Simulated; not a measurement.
## What a change does: single-point calculation on AlRu

System: AlRu (Pm-3m, 2 atoms in the cell).
Method of run A: DFT PBE, scalar-relativistic, plane waves, PAW, no spin polarisation.

The structure derives from a Materials Project entry. Text and figures count atoms from 1; the logs count them from 0 in places.

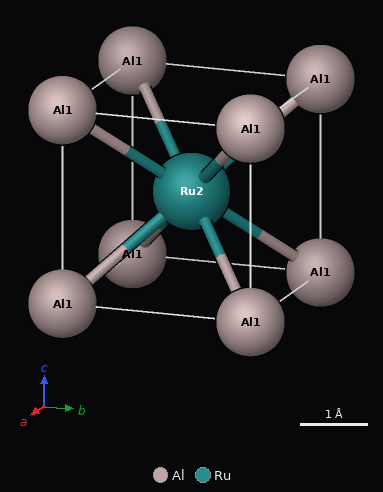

Figure 1. The structure as given in the input (ball-and-stick view of the cell of the calculation, seen slightly off an axis; atoms are numbered from 1 in the order of the input). Near neighbours in the crystal (not all of them lie inside the picture): Al has 8 Ru at 2.60 Å; Ru has 8 Al at 2.60 Å.

**Input file, run A**
```yaml
crystal:
  lattice:
    - [3.0041768555, 0.0, 0.0]
    - [0.0, 3.0041768555, 0.0]
    - [0.0, 0.0, 3.0041768555]
  atoms:
    - { symbol: Al, position: [0.0, 0.0, 0.0] }
    - { symbol: Ru, position: [0.5, 0.5, 0.5] }
basis:
  ecutwfc: 420
kpoints:
  mp_grid: { grid: [18, 18, 18] }
hamiltonian:
  xc: pbe
scf:
  occupations: { method: gaussian, width: 0.1 }
output:
  forces: true
  stress: true
  eigenvalues: true
```

Command:
```bash
dft run input.yaml --threads 1 --pin off --max-ram 2560MiB --backend cpu --events-out ev --progress --plain --runs-dir out
```

Hardware: 1 thread of Arm Neoverse V2, 24 GiB of memory available, shared host.

**Output, shortened to warnings, some set-up lines, iterations and results (run A)**
```
Basis set: ecut = 420 eV, 515 PW (Γ), exchange–correlation on 48×48×48 points (8 copies of the dense FFT grid, shifted against one another)
Symmetry: 48 space group operations
k-points: 220 of 5832
Initial density: superposition of atomic densities (neutral atoms: chi_scale 0, normalization atom), corrected by the library's trained network
[...]
SCF iter   1: F=—  HF=-6417.474112 eV  |F-HF|=—  |Δ(HF+E_count)|=         —  Δρ=3.79e-3  dr2=4.19e-3  ethr=1.77e-3  ⟨swp⟩=5.0  Hψ=16174  notcnv=0
SCF iter   2: F=—  HF=-6417.473547 eV  |F-HF|=—  |Δ(HF+E_count)|=   5.66e-4  Δρ=2.30e-3  dr2=1.77e-3  ethr=2.21e-5  ⟨swp⟩=2.0  Hψ=5098  notcnv=0
SCF iter   3: F=—  HF=-6417.473216 eV  |F-HF|=—  |Δ(HF+E_count)|=   3.30e-4  Δρ=3.03e-4  dr2=2.03e-5  ethr=9.31e-6  ⟨swp⟩=2.0  Hψ=3879  notcnv=0
SCF iter   4: F=—  HF=-6417.473193 eV  |F-HF|=—  |Δ(HF+E_count)|=   2.35e-5  Δρ=9.23e-5  dr2=1.11e-6  ethr=1.07e-7  ⟨swp⟩=2.1  Hψ=4019  notcnv=0
SCF iter   5: F=-6417.473193 eV  HF=-6417.473193 eV  |F-HF|=2.65e-9  |Δ(HF+E_count)|=   4.82e-8  Δρ=1.11e-5  dr2=8.75e-9  ethr=5.82e-9  ⟨swp⟩=2.3  Hψ=5077  notcnv=0
SCF iter   6: F=-6417.473193 eV  HF=-6417.473193 eV  |F-HF|=3.27e-11  |Δ(HF+E_count)|=  6.01e-10  Δρ=2.53e-6  dr2=3.04e-10  ethr=4.61e-11  ⟨swp⟩=2.8  Hψ=9832  notcnv=0
SCF 1 converged in 6 iterations: F = -6417.473193 eV  dr2 = 3.04e-10
SCF converged after 6 iterations
Free energy (F): -6417.473193 eV
Harris-Foulkes:  -6417.473193 eV  (|F-HF|=3.27e-11)
Internal energy: -6417.465718 eV  (E = F + TS)
E sigma→0 (E₀):  -6417.469455 eV
Entropy (-TS):   -0.007475 eV (-3.738 meV/atom)
Fermi energy:    15.864186 eV
--- Per-component energies (eV) ---
  E_band       = -124.050491
  E_kinetic    = 542.595362
  E_local      = -1809.988752  (includes V_loc(G=0)·N_el)
  E_nonlocal   = 354.533042
  E_hartree    = 643.010278
  E_xc         = -231.982572
  E_vxc        = -270.403142  (∫ρ·V_xc dr)
  E_paw        = -3929.160374  (= ΣΔE_a)
  E_vpaw       = -226.807343  (= ΣTr[D̂ρ^β])
  E_aug_tail   = -0.000169  (compensation charges beyond the density's cutoff)
  E_ewald      = -1986.472533
  E_smearing   = -0.007475  (= −TS)
  E_closure    = 0.000000  (closes the sum)
  Σ components = -6417.473193   (vs F -6417.473193, Δ=0.00e0)
--- Forces (eV/Å), atoms counted from 1 ---
  atom   1  Al    -0.00000000     0.00000000    -0.00000000
  atom   2  Ru     0.00000000     0.00000000     0.00000000
  max |Σ_I F_I| component: 1.00e-29 eV/Å
--- Stress (GPa, compression-positive) ---
       -0.102216      -0.000000      -0.000000
       -0.000000      -0.102216       0.000000
       -0.000000       0.000000      -0.102216
  P = ⅓ Tr σ = -0.1022 GPa (-1.022 kbar)
```

For run B the input was changed thus:
```diff
-    - [3.0041768555, 0.0, 0.0]
-    - [0.0, 3.0041768555, 0.0]
-    - [0.0, 0.0, 3.0041768555]
+    - [2.868988897, 0.0, 0.0]
+    - [0.0, 2.868988897, 0.0]
+    - [0.0, 0.0, 3.147824163]
-  ecutwfc: 420
+  ecutwfc: "400 eV"
```

What does this change do to the results?

With the same functional and potentials, run B lies 61.4 meV per atom higher (other lines of the input change too). The pressure goes from −0.10 to 11.08 GPa. The volume per atom goes from 13.56 to 12.96 Å³. The number of SCF iterations is the same. The irreducible k-points go from 220 to 550. The plane waves at Γ go from 515 to 479. On the same kind of shared host run B took about 2.3 times as long.

**Output, shortened to warnings, some set-up lines, iterations and results (run B)**
```
Warning: basis.ecutwfc = 400 eV is below the records' recommended 420 eV, and the density's cutoff is lower with it unless basis.ecutrho_ratio is high enough to keep the records' density cutoff: compare with a run at a higher cutoff
Basis set: ecut = 400 eV, 479 PW (Γ), exchange–correlation on 40×40×48 points (8 copies of the dense FFT grid, shifted against one another)
Symmetry: 16 space group operations
k-points: 550 of 5832
Initial density: superposition of atomic densities (neutral atoms: chi_scale 0, normalization atom), corrected by the library's trained network
[...]
SCF iter   1: F=—  HF=-6417.351687 eV  |F-HF|=—  |Δ(HF+E_count)|=         —  Δρ=4.53e-3  dr2=4.41e-3  ethr=1.77e-3  ⟨swp⟩=5.0  Hψ=40430  notcnv=0
SCF iter   2: F=—  HF=-6417.350670 eV  |F-HF|=—  |Δ(HF+E_count)|=   1.02e-3  Δρ=2.49e-3  dr2=1.79e-3  ethr=2.32e-5  ⟨swp⟩=2.0  Hψ=12698  notcnv=0
SCF iter   3: F=—  HF=-6417.350233 eV  |F-HF|=—  |Δ(HF+E_count)|=   4.37e-4  Δρ=2.56e-4  dr2=1.17e-5  ethr=9.43e-6  ⟨swp⟩=2.3  Hψ=9883  notcnv=0
SCF iter   4: F=—  HF=-6417.350297 eV  |F-HF|=—  |Δ(HF+E_count)|=   6.39e-5  Δρ=9.61e-5  dr2=1.07e-6  ethr=6.14e-8  ⟨swp⟩=2.9  Hψ=12976  notcnv=0
SCF iter   5: F=-6417.350297 eV  HF=-6417.350297 eV  |F-HF|=4.08e-8  |Δ(HF+E_count)|=   3.03e-7  Δρ=2.16e-5  dr2=7.96e-8  ethr=5.63e-9  ⟨swp⟩=2.4  Hψ=12068  notcnv=0
SCF iter   6: F=-6417.350297 eV  HF=-6417.350297 eV  |F-HF|=1.19e-10  |Δ(HF+E_count)|=   6.75e-9  Δρ=2.73e-6  dr2=7.57e-10  ethr=4.19e-10  ⟨swp⟩=2.8  Hψ=29757  notcnv=0
SCF 1 converged in 6 iterations: F = -6417.350297 eV  dr2 = 7.57e-10
SCF converged after 6 iterations
Free energy (F): -6417.350297 eV
Harris-Foulkes:  -6417.350297 eV  (|F-HF|=1.19e-10)
Internal energy: -6417.342985 eV  (E = F + TS)
E sigma→0 (E₀):  -6417.346641 eV
Entropy (-TS):   -0.007312 eV (-3.656 meV/atom)
Fermi energy:    16.815112 eV
--- Per-component energies (eV) ---
  E_band       = -108.438044
  E_kinetic    = 545.248604
  E_local      = -1773.972789  (includes V_loc(G=0)·N_el)
  E_nonlocal   = 354.959342
  E_hartree    = 632.081922
  E_xc         = -232.990839
  E_vxc        = -271.742504  (∫ρ·V_xc dr)
  E_paw        = -3929.423156  (= ΣΔE_a)
  E_vpaw       = -227.093820  (= ΣTr[D̂ρ^β])
  E_aug_tail   = -0.000130  (compensation charges beyond the density's cutoff)
  E_ewald      = -2013.245938
  E_smearing   = -0.007312  (= −TS)
  E_closure    = -0.000000  (closes the sum)
  Σ components = -6417.350297   (vs F -6417.350297, Δ=0.00e0)
--- Forces (eV/Å), atoms counted from 1 ---
  atom   1  Al     0.00000000     0.00000000     0.00000000
  atom   2  Ru     0.00000000    -0.00000000     0.00000000
  max |Σ_I F_I| component: 6.31e-30 eV/Å
--- Stress (GPa, compression-positive) ---
       16.610000       0.000000       0.000000
        0.000000      16.610000       0.000000
        0.000000       0.000000       0.013312
  P = ⅓ Tr σ = 11.0778 GPa (110.778 kbar)
```

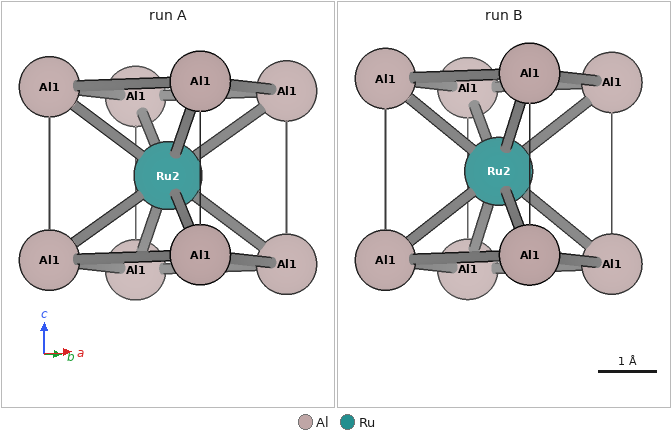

Figure 2. The two input geometries at one scale (ball-and-stick view of the cell of the calculation, seen at an oblique angle). No atom moves by more than 0.005 Å relative to the cell. Cell: a = b 3.004 → 2.869 Å (−4.5 %), c 3.004 → 3.148 Å (+4.8 %). Volume −4.4 %. Among the contacts that change: Al1–Al1 3.004 → 2.869 Å, Ru2–Ru2 3.004 → 2.869 Å, Al1–Ru2 2.602 → 2.568 Å.

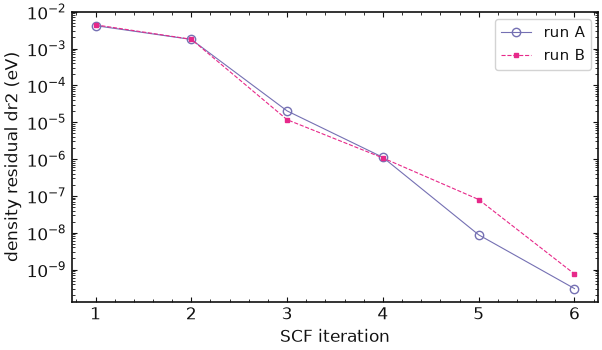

Figure 3. Convergence of the two runs: density residual dr2 against the SCF iteration. Run A takes 6 iterations in all, and run B takes 6.

**The two runs side by side**

| quantity | run A | run B |
| --- | --- | --- |
| outcome | converged | converged |
| free energy per atom (eV) | −3208.7366 | −3208.6751 |
| energy per atom, smearing taken to zero (eV) | −3208.7347 | −3208.6733 |
| gap on the mesh (eV) | 0.00 | 0.00 |
| pressure (GPa) | −0.10 | 11.08 |
| volume per atom (Å³) | 13.56 | 12.96 |
| largest force (eV/Å) | 0.000 | 0.000 |
| SCF iterations | 6 | 6 |
| irreducible k-points | 220 | 550 |
| plane waves at Γ | 515 | 479 |
| wall time (shared host) | 3.9 s | 8.8 s |

For run B: These settings are looser than, or depart from, a standard set-up, so the numbers are not reference values for this system. Warnings: the cutoff is below the recommended one.
